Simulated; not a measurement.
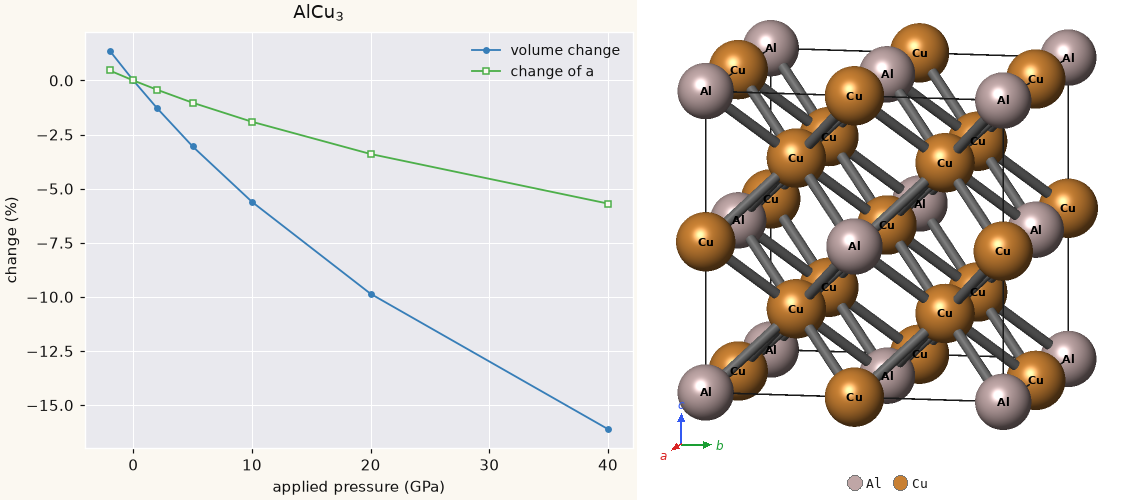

The picture above shows the volume change and change of a against applied pressure for AlCu₃, space group Fm-3m (No. 225). The conventional cell is drawn beside the plot.

Cell as given: a = 4.088 Å, b = 4.088 Å, c = 4.088 Å, α = 60.00°, β = 60.00°, γ = 60.00°; 4 atoms.

How it was computed, with an electronic-structure code: volume, enthalpy and cell of a crystal along a series of hydrostatic pressures at zero temperature, keeping its symmetry; changes are against the given cell; the k mesh follows the cell and the gap; plane waves with PAW datasets, Γ-centred k mesh. Level: r2SCAN, no spin polarisation.

- wave cutoff: 500 eV
- occupations: Gaussian
- k mesh at zero pressure: 12×12×12
- smearing width at zero pressure: 0.1 eV

The change of b equals the change of a; the change of c equals the change of a.

### What does the volume change do across the range?

It falls from 1.38 % at applied pressure −2 GPa to −16.11 % at 40 GPa.

### How does the change of a vary with applied pressure?

It falls from 0.46 % at applied pressure −2 GPa to −5.69 % at 40 GPa.

### Is there a gap?

No, the levels on the k mesh show a metal at every point.

Run times: 7 timed runs behind this (inputs of 4 atoms) needed 40 to 68 s of wall time each (median 58 s), on one thread of Arm Neoverse V2 or Intel Xeon Platinum 8259CL (Skylake/Cascade Lake). For example: r2SCAN cell relaxation, 66 s. The hosts were shared with other jobs. The program was a development build.
